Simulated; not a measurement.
Start from this file.

```
CELL_PARAMETERS angstrom
3.13499 0.00000 0.00000
0.00000 3.13499 0.00000
0.00000 0.00000 3.13499
ATOMIC_POSITIONS crystal
Cs 0.00000 0.00000 0.00000
H 0.50000 0.50000 0.50000
```

Question: Give a crystallographic description of this input.

Answer: Chemical formula CsH. The structure has Pm-3m (No. 221) symmetry and a primitive cubic lattice. The structure is of the kind named caesium chloride (CsCl, B2) type. Content of the cell: 1 Cs, 1 H (Z = 1). Cs is linked to eight H in a cubic arrangement at 2.71 Å. Each H has eight Cs in a cubic arrangement at 2.71 Å. The bonds build a three-dimensional framework.

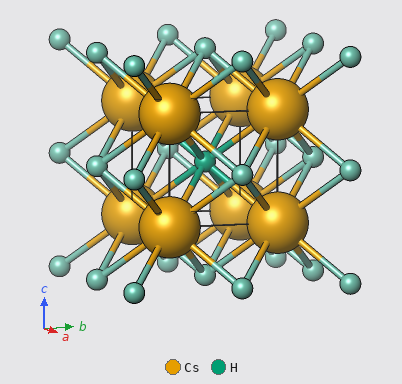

Ball-and-stick representation of a periodic structure, projected slightly off an axis. The edges of the conventional unit cell are marked. Bonded atoms from the next cells complete the picture, in fainter colours.

Origin of the cell: a structure listed in the Materials Project. The cell was then strained or its atoms displaced on purpose. It was run through an electronic-structure code as a DFT input.

The PBE phonon run behind this took 11 s of wall time on one thread (processor not recorded). The program was a development build.
